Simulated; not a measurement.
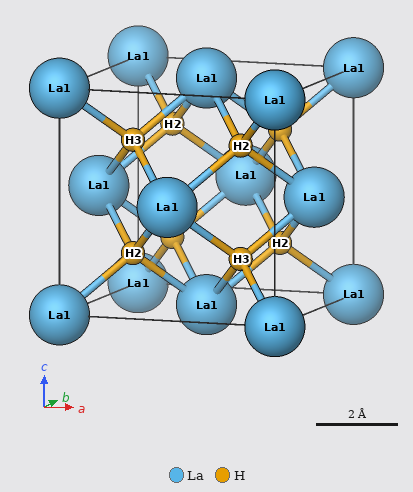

**Figure 1.** The structure (ball-and-stick view of the cell 4 times as large as that of the calculation, set on its symmetry axes, seen slightly off an axis; atoms are numbered from 1 in the order of the input). Near neighbours in the crystal (not all of them lie inside the picture): La has 8 H at 2.46 Å; H has 4 La at 2.46 Å.

## Two runs on LaH2

System: LaH2 (Fm-3m, 3 atoms in the cell).
Method of the first run: DFT with r2SCAN, PAW plane waves, no spin polarisation.

The structure derives from an entry of the Crystallography Open Database. Text and figures count atoms from 1; the logs count them from 0 in places.

## Input, the first run
```yaml
crystal:
  lattice:
    - [0.0, 2.842502, 2.842502]
    - [2.842502, 0.0, 2.842502]
    - [2.842502, 2.842502, 0.0]
  atoms:
    - { symbol: La, position: [0.0, 0.0, 0.0] }
    - { symbol: H, position: [0.25, 0.25, 0.25] }
    - { symbol: H, position: [0.75, 0.75, 0.75] }
  symmetry: { tolerance: 0.0003 }
kpoints:
  mp_grid: { grid: [6, 6, 6], shift: [0, 0, 0] }
magnetization:
  spin_polarized: false
scf:
  occupations: { method: fermi_dirac }
hamiltonian:
  pseudopotentials: { kind: paw }
  xc: r2scan
basis:
  ecutwfc: 500
output:
  forces: true
  stress: true
  eigenvalues: true
```

Launched with:
```bash
dft run input.yaml --threads 1 --pin off --max-ram 2560MiB --backend cpu --events-out ev --progress --plain --runs-dir out
```

Hardware: 1 thread of an Arm (aarch64) CPU, shared host.

## Output, shortened to warnings, some set-up lines, iterations and results (the first run)
```
Basis set: ecut = 500 eV, 1211 PW (Γ), exchange–correlation on 120×120×120 points (64 copies of the dense FFT grid, shifted against one another)
Symmetry: 48 space group operations
k-points: 16 of 216
Initial density: superposition of atomic densities (neutral atoms: chi_scale 0, normalization atom), corrected by the library's trained network
[...]
SCF iter   1: F=—  HF=-6298.753053 eV  |F-HF|=—  |Δ(HF+E_count)|=         —  Δρ=7.78e-3  dr2=3.19e-2  dr2_τ=6.04e-3  ethr=1.77e-3  ⟨swp⟩=3.2  Hψ=769  notcnv=0
SCF iter   2: F=—  HF=-6298.797303 eV  |F-HF|=—  |Δ(HF+E_count)|=   4.42e-2  Δρ=2.34e-3  dr2=1.57e-3  dr2_τ=3.11e-4  ethr=2.45e-4  ⟨swp⟩=2.6  Hψ=484  notcnv=0
SCF iter   3: F=—  HF=-6298.797729 eV  |F-HF|=—  |Δ(HF+E_count)|=   4.27e-4  Δρ=7.83e-4  dr2=1.33e-4  dr2_τ=1.08e-5  ethr=1.21e-5  ⟨swp⟩=2.0  Hψ=266  notcnv=0
SCF iter   4: F=—  HF=-6298.797880 eV  |F-HF|=—  |Δ(HF+E_count)|=   1.50e-4  Δρ=1.49e-4  dr2=5.21e-6  dr2_τ=2.82e-7  ethr=1.02e-6  ⟨swp⟩=2.0  Hψ=228  notcnv=0
SCF iter   5: F=—  HF=-6298.797889 eV  |F-HF|=—  |Δ(HF+E_count)|=   9.32e-6  Δρ=1.36e-5  dr2=8.23e-8  dr2_τ=4.24e-9  ethr=4.00e-8  ⟨swp⟩=2.0  Hψ=279  notcnv=0
SCF iter   6: F=-6298.797889 eV  HF=-6298.797889 eV  |F-HF|=1.67e-9  |Δ(HF+E_count)|=   1.24e-7  Δρ=1.27e-6  dr2=8.90e-10  dr2_τ=2.28e-11  ethr=6.33e-10  ⟨swp⟩=4.2  Hψ=915  …
SCF 1 converged in 6 iterations: F = -6298.797889 eV  dr2 = 8.90e-10
SCF converged after 6 iterations
Free energy (F): -6298.797889 eV
Harris-Foulkes:  -6298.797889 eV  (|F-HF|=1.67e-9)
Internal energy: -6298.775544 eV  (E = F + TS)
E sigma→0 (E₀):  -6298.786717 eV
Entropy (-TS):   -0.022345 eV (-7.448 meV/atom)
Fermi energy:    9.148868 eV
--- Per-component energies (eV) ---
  E_band       = -71.514773
  E_kinetic    = 218.273807
  E_local      = -380.084477  (includes V_loc(G=0)·N_el)
  E_nonlocal   = 96.388479
  E_hartree    = 117.192101
  E_xc         = -150.481385
  E_vxc        = -185.392606  (∫ρ·V_xc dr)
  E_paw        = -5438.480087  (= ΣΔE_a)
  E_vpaw       = -64.077966  (= ΣTr[D̂ρ^β])
  E_aug_tail   = -0.000838  (compensation charges beyond the density's cutoff)
  E_vtau       = 8.994369  (kinetic-family band-sum trace: ∫τ·v_τ [+ j·A + Jᵃ·Aᵃ] dr)
  E_ewald      = -761.651657
  E_core_change = 0.068512  (= ΣΔE_core)
  E_smearing   = -0.022345  (= −TS)
  E_closure    = -0.000000  (closes the sum)
  Σ components = -6298.797889   (vs F -6298.797889, Δ=0.00e0)
--- Forces (eV/Å), atoms counted from 1 ---
  atom   1  La    -0.00000000     0.00000000    -0.00000000
  atom   2  H     -0.00000000    -0.00000000     0.00000000
  atom   3  H     -0.00000000    -0.00000000    -0.00000000
  max |Σ_I F_I| component: 1.08e-19 eV/Å
--- Stress (GPa, compression-positive) ---
       -0.617131       0.000000      -0.000000
       -0.000000      -0.617131      -0.000000
        0.000000      -0.000000      -0.617131
  P = ⅓ Tr σ = -0.6171 GPa (-6.171 kbar)
```

The input of the second run differs as follows (lines with − go, lines with + come):
```diff
+  eigensolver: { kind: davidson }
+  hubbard: { sites: [{ species: La, l: f, u_eff: 4.0 }], double_counting: fll }
+  ecutrho_ratio: 6
+  precision: f64
```

What does this change do to the results?

The total energies belong to different models, so their difference says nothing on which is more stable or more accurate. The pressure goes from −0.62 to 0.28 GPa. The SCF takes 8 iterations against 6. The two runs start from different initial densities, which also moves the count.

## Output, shortened to warnings, some set-up lines, iterations and results (the second run)
```
Basis set: ecut = 500 eV, 1211 PW (Γ), exchange–correlation on 144×144×144 points (64 copies of the dense FFT grid, shifted against one another)
Symmetry: 48 space group operations
k-points: 16 of 216
Initial density: superposition of atomic densities (chi_scale 0.1, normalization cell, long waves kept (reshape's long-wave potential 0.00 eV rms))
[...]
SCF iter   1: F=—  HF=-6299.097485 eV  |F-HF|=—  |Δ(HF+E_count)|=         —  Δρ=6.07e-2  dr2=1.90e0  dr2_τ=1.50e-2  ethr=1.45e-2  ⟨swp⟩=3.1  Hψ=1082  notcnv=0
SCF iter   2: F=—  HF=-6298.608557 eV  |F-HF|=—  |Δ(HF+E_count)|=   4.89e-1  Δρ=1.75e-2  dr2=1.39e-1  dr2_τ=7.96e-3  ethr=1.11e-3  ⟨swp⟩=5.2  Hψ=1101  notcnv=0  defer=3
SCF iter   3: F=—  HF=-6298.589334 eV  |F-HF|=—  |Δ(HF+E_count)|=   1.92e-2  Δρ=3.23e-3  dr2=2.70e-3  dr2_τ=2.22e-4  ethr=1.07e-3  ⟨swp⟩=5.8  Hψ=592  notcnv=0  defer=5
SCF iter   4: F=—  HF=-6298.591135 eV  |F-HF|=—  |Δ(HF+E_count)|=   1.80e-3  Δρ=6.56e-4  dr2=1.55e-4  dr2_τ=9.26e-6  ethr=2.07e-5  ⟨swp⟩=4.3  Hψ=603  notcnv=0
SCF iter   5: F=—  HF=-6298.591194 eV  |F-HF|=—  |Δ(HF+E_count)|=   5.93e-5  Δρ=1.00e-4  dr2=7.36e-6  dr2_τ=1.29e-7  ethr=1.19e-6  ⟨swp⟩=3.7  Hψ=417  notcnv=0  defer=1
SCF iter   6: F=—  HF=-6298.591196 eV  |F-HF|=—  |Δ(HF+E_count)|=   2.33e-6  Δρ=7.23e-5  dr2=2.88e-6  dr2_τ=8.61e-8  ethr=5.66e-8  ⟨swp⟩=4.7  Hψ=542  notcnv=0
SCF iter   7: F=—  HF=-6298.591195 eV  |F-HF|=—  |Δ(HF+E_count)|=   1.04e-6  Δρ=2.67e-5  dr2=3.73e-7  dr2_τ=5.28e-9  ethr=2.21e-8  ⟨swp⟩=2.8  Hψ=369  notcnv=0
SCF iter   8: F=-6298.591195 eV  HF=-6298.591195 eV  |F-HF|=4.91e-10  |Δ(HF+E_count)|=   4.82e-8  Δρ=1.81e-6  dr2=1.94e-9  dr2_τ=3.03e-10  ethr=2.87e-9  ⟨swp⟩=4.5  Hψ=471  …
SCF 1 converged in 8 iterations: F = -6298.591195 eV  dr2 = 1.94e-9
  Residual-converged pass: ⟨swp⟩=4.0  Hψ=491  notcnv=0  max |occ|·‖R‖ = 6.4e-6 eV (tolerance 6.7e-6 eV)  dr2=4.98e-9  dr2_τ=6.87e-10  dr2_onsite=4.36e-10  max |Δocc| = 1.7e-9
SCF converged after 8 iterations
Free energy (F): -6298.591195 eV
Harris-Foulkes:  -6298.591195 eV  (|F-HF|=4.91e-10)
Internal energy: -6298.571155 eV  (E = F + TS)
E sigma→0 (E₀):  -6298.581175 eV
Entropy (-TS):   -0.020040 eV (-6.680 meV/atom)
Fermi energy:    9.222592 eV
--- Per-component energies (eV) ---
  E_band       = -72.221370
  E_kinetic    = 218.706104
  E_local      = -378.692240  (includes V_loc(G=0)·N_el)
  E_nonlocal   = 94.954627
  E_hartree    = 116.297783
  E_xc         = -150.888663
  E_vxc        = -185.955598  (∫ρ·V_xc dr)
  E_hubbard    = 0.151114  (on-site DFT+U / exact-exchange correction)
  E_vhub       = 0.149324  (the Hubbard potential's part of the band-sum identity)
  E_paw        = -5437.516749  (= ΣΔE_a)
  E_vpaw       = -62.993445  (= ΣTr[D̂ρ^β])
  E_aug_tail   = 0.000014  (compensation charges beyond the density's cutoff)
  E_vtau       = 9.013653  (kinetic-family band-sum trace: ∫τ·v_τ [+ j·A + Jᵃ·Aᵃ] dr)
  E_ewald      = -761.651657
  E_core_change = 0.068512  (= ΣΔE_core)
  E_smearing   = -0.020040  (= −TS)
  E_closure    = 0.000000  (closes the sum)
  Σ components = -6298.591195   (vs F -6298.591195, Δ=0.00e0)
--- Forces (eV/Å), atoms counted from 1 ---
  atom   1  La    -0.00000000     0.00000000    -0.00000000
  atom   2  H      0.00000000    -0.00000000     0.00000000
  atom   3  H      0.00000000     0.00000000     0.00000000
  max |Σ_I F_I| component: 1.45e-19 eV/Å
--- Stress (GPa, compression-positive) ---
        0.279113      -0.000000       0.000000
       -0.000000       0.279113      -0.000000
       -0.000000       0.000000       0.279113
  P = ⅓ Tr σ = 0.2791 GPa (2.791 kbar)
Occupation matrices written to [file]
```

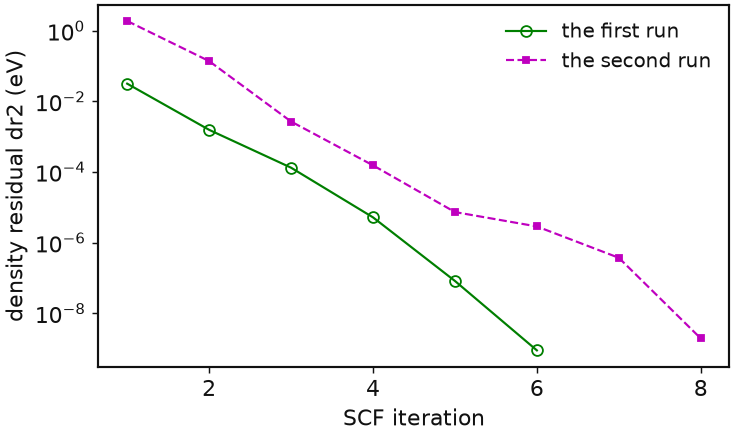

**Figure 2.** Convergence of the two runs: density residual dr2 against the SCF iteration. The first run takes 6 iterations in all, and the second run takes 8.

## The two runs side by side

```tsv
quantity	the first run	the second run
outcome	converged	converged
free energy per atom (eV)	−2099.5993	−2099.5304
energy per atom, smearing taken to zero (eV)	−2099.5956	−2099.5271
pressure (GPa)	−0.62	0.28
largest force (eV/Å)	0.000	0.000
SCF iterations	6	8
irreducible k-points	16	16
plane waves at Γ	1211	1211
wall time (shared host)	1.7 s	3.4 s
```
